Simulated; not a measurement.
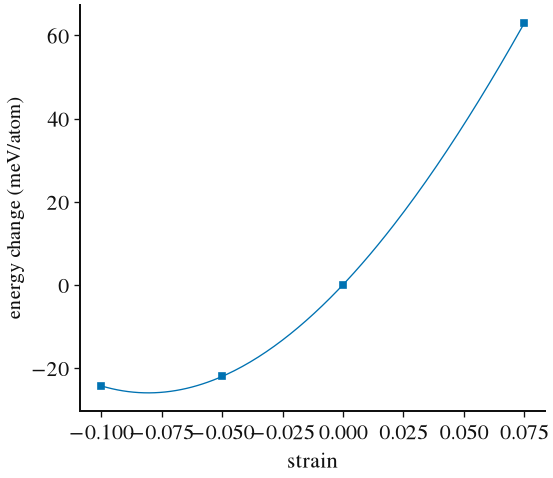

The plot gives the computed energy change against strain.

How it was computed, with an electronic-structure code: homogeneous strain of a crystal along one Voigt pattern with engineering shear, fractional coordinates fixed, by plane-wave density functional theory with PAW datasets, free energies less that of the undisturbed cell, pressure positive in compression; scalar-relativistic. Level: LDA, no spin polarisation.

Question: For which of these solids was it computed?
A. Be₃N₂, P-3m1 (No. 164), 6.4 Å³/atom, strain pattern [0, 0, 0, 0, 0, 1]
B. LiGaO₂, R-3m (No. 166), 8.8 Å³/atom, strain pattern [0, 0, 1, 0, 0, 0]
C. Ba, P6/mmm (No. 191), 63.0 Å³/atom, strain pattern [0, 1, 0, 0, 0, 0]

Answer: C, Ba: energy change from −24.34 meV/atom to 62.88 meV/atom. The others give: Be₃N₂, energy change from 0 meV/atom to 102 meV/atom; LiGaO₂, energy change from −3.94 meV/atom to 10.20 meV/atom.

For Ba, limits of the calculation: reference crystal is not relaxed.

For Be₃N₂, limits of the calculation: odd k mesh can miss points on the zone edge; reference crystal is not relaxed.

For LiGaO₂, limits of the calculation: odd k mesh can miss points on the zone edge; reference crystal is not relaxed.

Timing: 23 of the runs behind this (LDA single point) took 2.3 to 24 s of wall time each (median 5.7 s), on one thread (processor not recorded). The program was a development build.
